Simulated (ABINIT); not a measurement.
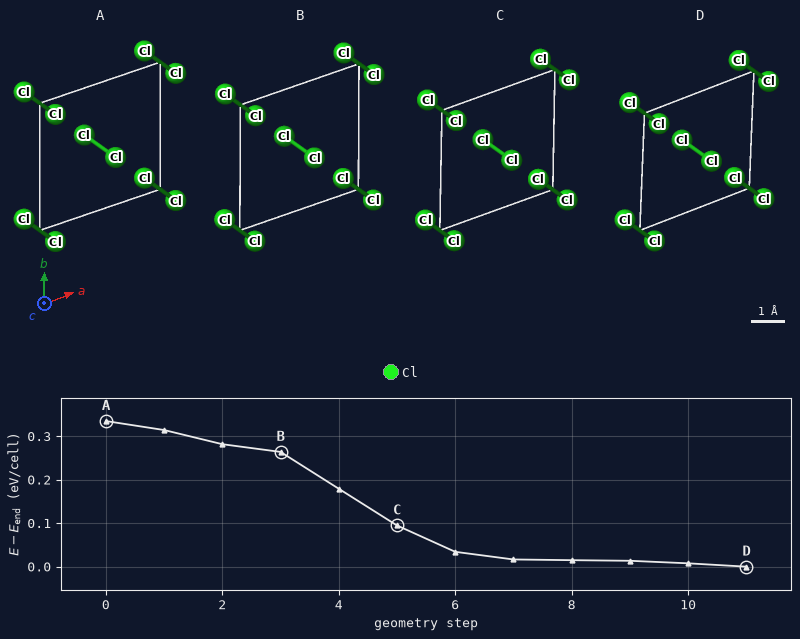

Frames of a relaxation of a crystal of Cl (set up in Cmce), marked on the history of the run. Style: ball-and-stick. Shown: the cell of the calculation, along the c axis.

The run lets cell and atoms move.

Level of theory: Kohn-Sham DFT of a periodic cell, LDA, HGH LDA (ABINIT 10.8.3).

The input:
```
# Pseudopotentials
pp_dirpath "./"
pseudos "Cl.hgh"

# Structure
acell 3*1.0
rprim
     5.9431886619    -4.2518837804     0.0000000000
     5.9431886619     4.2518837804     0.0000000000
     0.0000000000     0.0000000000    15.5146514832
ntypat 1
znucl 17
natom 4
typat 1 1 1 1
chkprim 0
chksymtnons 0
tolsym 1.0e-6
xred
   0.3700000000   0.6300000000   0.4000000000
   0.1300000000   0.8700000000   0.9000000000
   0.6300000000   0.3700000000   0.6000000000
   0.8700000000   0.1300000000   0.1000000000

# Plane-wave basis
ecut 38.0
ecutsm 0.5

# k points
kptopt 1
ngkpt 5 5 3
nshiftk 1
shiftk 0.0 0.0 0.0

# Exchange and correlation
ixc 7

# Bands and occupations
nband 18
occopt 3
tsmear 0.05 eV

# SCF cycle
nstep 80
tolvrs 1.0e-12

# Output
iomode 3
prteig 0
prtebands 0
prtwf 0
prtden 0

# Relaxation
ionmov 2
optcell 2
ntime 50
tolmxf 2.0e-5
dilatmx 1.08
```

Run as
```bash
abinit run.abi > log 2>&1
```

What happens along the run?

The run was cut off at its time limit before the relaxation converged, so the last structure is only a point on the way. After 11 geometry steps the energy has fallen by 0.335 eV per cell of the calculation. Largest force component: 0.27 eV/Å at the start, 0.18 eV/Å at the end. The pressure goes from −2.74 to −0.62 GPa. The largest moves relative to the cell, 0.11 Å, are those of Cl atoms. The volume changes by −23.8 %, with a = b 3.867 → 3.567 Å (−7.7 %), c 8.210 → 7.578 Å (−7.7 %), γ 71.2° → 66.6°. Near-neighbour distances that change, for instance: Cl–Cl 3.336 → 2.849 Å, Cl–Cl 2.016 → 2.044 Å. The space group stays Cmce (No. 64). From step 0 to 3: volume −5.1 %, energy −71.0 meV per cell of the calculation. From step 3 to 5: Cl atoms move most (0.06 Å), volume −14.1 %, energy −0.169 eV per cell of the calculation. From step 5 to 11: Cl atoms move most (0.06 Å), volume −6.5 %, energy −94.8 meV per cell of the calculation.

```json
{"step": "0", "E − E(0), meV/atom": "0.00", "largest force component, eV/Å": "0.2710", "pressure, GPa": "-2.74", "volume, Å³/atom": "29.048"}
{"step": "1", "E − E(0), meV/atom": "-5.17", "largest force component, eV/Å": "0.1341", "pressure, GPa": "-2.26", "volume, Å³/atom": "28.805"}
{"step": "2", "E − E(0), meV/atom": "-13.32", "largest force component, eV/Å": "0.4941", "pressure, GPa": "-1.00", "volume, Å³/atom": "28.003"}
{"step": "3", "E − E(0), meV/atom": "-17.76", "largest force component, eV/Å": "0.6071", "pressure, GPa": "-0.70", "volume, Å³/atom": "27.555"}
{"step": "4", "E − E(0), meV/atom": "-38.95", "largest force component, eV/Å": "1.4290", "pressure, GPa": "4.25", "volume, Å³/atom": "22.410"}
{"step": "5", "E − E(0), meV/atom": "-60.08", "largest force component, eV/Å": "0.8169", "pressure, GPa": "1.24", "volume, Å³/atom": "23.664"}
{"step": "6", "E − E(0), meV/atom": "-75.23", "largest force component, eV/Å": "0.3302", "pressure, GPa": "0.47", "volume, Å³/atom": "22.960"}
{"step": "7", "E − E(0), meV/atom": "-79.63", "largest force component, eV/Å": "0.1200", "pressure, GPa": "0.26", "volume, Å³/atom": "22.306"}
{"step": "8", "E − E(0), meV/atom": "-80.03", "largest force component, eV/Å": "0.0638", "pressure, GPa": "-0.06", "volume, Å³/atom": "22.341"}
{"step": "9", "E − E(0), meV/atom": "-80.39", "largest force component, eV/Å": "0.0983", "pressure, GPa": "-0.19", "volume, Å³/atom": "22.334"}
{"step": "10", "E − E(0), meV/atom": "-81.85", "largest force component, eV/Å": "0.1718", "pressure, GPa": "-0.45", "volume, Å³/atom": "22.249"}
{"step": "11", "E − E(0), meV/atom": "-83.77", "largest force component, eV/Å": "0.1847", "pressure, GPa": "-0.62", "volume, Å³/atom": "22.133"}
```

Limits of the set-up: without a dispersion correction the spacing of layers or molecules that only dispersion holds together is unreliable.
